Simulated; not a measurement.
System: CoO.

Input

```
crystal:
  lattice:
    - [1.5054695445, 0.8691832468, 2.4399269062]
    - [-1.5054695445, 0.8691832468, 2.4399269062]
    - [0.0, -1.7383664936, 2.4399269062]
  atoms:
    - { symbol: Co, position: [0.0, 0.0, 0.0], spin: 2.64 }
    - { symbol: O, position: [0.4833938853, 0.5166061147, 0.5], spin: 0.33 }
basis:
  ecutwfc: 420
kpoints:
  mp_grid: { grid: [18, 18, 18] }
hamiltonian:
  xc: pbesol
scf:
  occupations: { method: gaussian, width: 0.15 }
output:
  forces: true
  stress: true
  eigenvalues: true
  populations: true
  write_density: true
  write_potential: true
  elf: true
  volumetric_format: npy
magnetization:
  spin_polarized: true
```

Run with:

```sh
dft run input.yaml --threads 1 --pin off --max-ram 2560MiB --backend cpu --events-out ev --progress --plain --runs-dir out
```

Below, planes, directions and counts refer to the conventional cell (a = 5.18 Å, b = 3.01 Å, c = 3.00 Å, α = 90.00°, β = 124.92°, γ = 90.00°).

Space group C2; a structure from a database of computed crystals, not necessarily the ambient phase; changed on purpose from its base cell (all O atoms moved -0.050 Å, as atom 2 along Cartesian [1 0 0]); computed pressure about −9 GPa in this cell; spin-polarised.

Method: DFT PBEsol, scalar-relativistic, plane waves, PAW.

> What will maps of the valence pseudo-density, electron localisation function and spin density show?

Co–O (2.09 Å): ρ is about 0.47 e/Å³ halfway; the ELF peaks at about 0.80 in the valence shell of O, 0.6 Å from its nucleus, and is about 0.15 at the midpoint (no shared electron pair shows on this line).
Co–O (2.16 Å): the density is about 0.39 e/Å³ at the midpoint; the ELF peaks at about 0.80 in the valence shell of O, 0.6 Å from its nucleus, and is about 0.15 at the midpoint; no shared electron pair shows on this line.
The largest spin moments sit on Co: +2.5 μB (×2) in one cell of 4 atoms, with smaller moments on O (up to +0.33 μB): parallel main moments, as they must be, since the calculation's own cell holds one magnetic site. The cell of the calculation (2 atoms) carries 2.9 μB of net spin moment.

> Does the calculation give a band gap?

It has no gap at the Fermi level in this calculation; for some compounds with open d or f shells that is a failure of the functional, or of the magnetic order tried, and not a property.

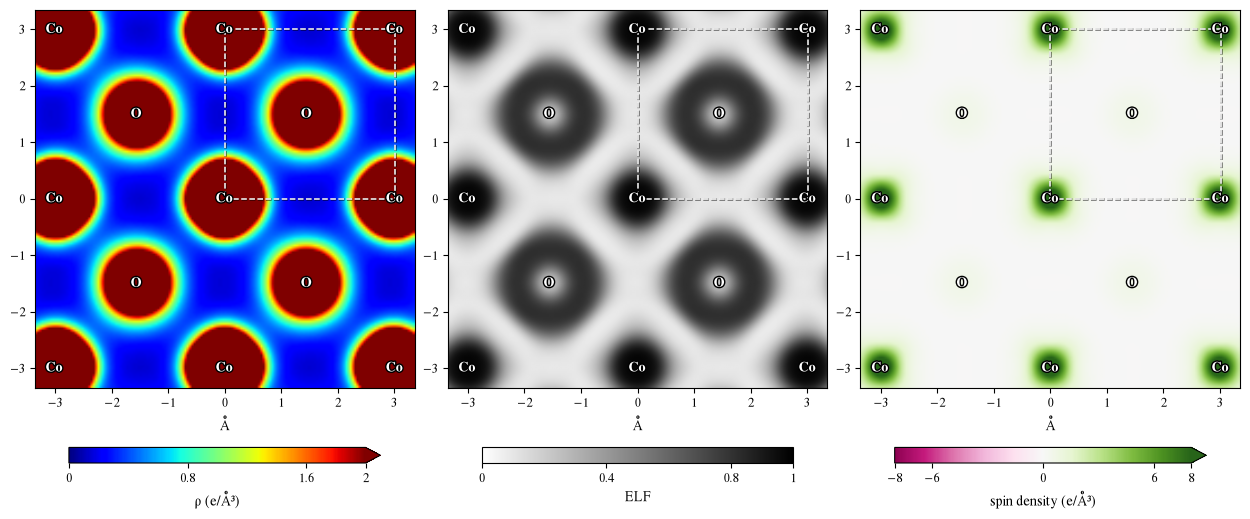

Computed valence pseudo-density, electron localisation function and spin density on the (100) plane of the conventional cell, in this order. 

Core electrons are frozen (PAW), and the valence fields are smoothed inside the atomic spheres.

Timing: the PBEsol single point behind this (2 atoms in its input) took 2.5 min (wall time) on one thread of AMD EPYC 7R43 (Zen 3), with a peak memory of 1.3 GiB. The host was shared, and the program was a development build.
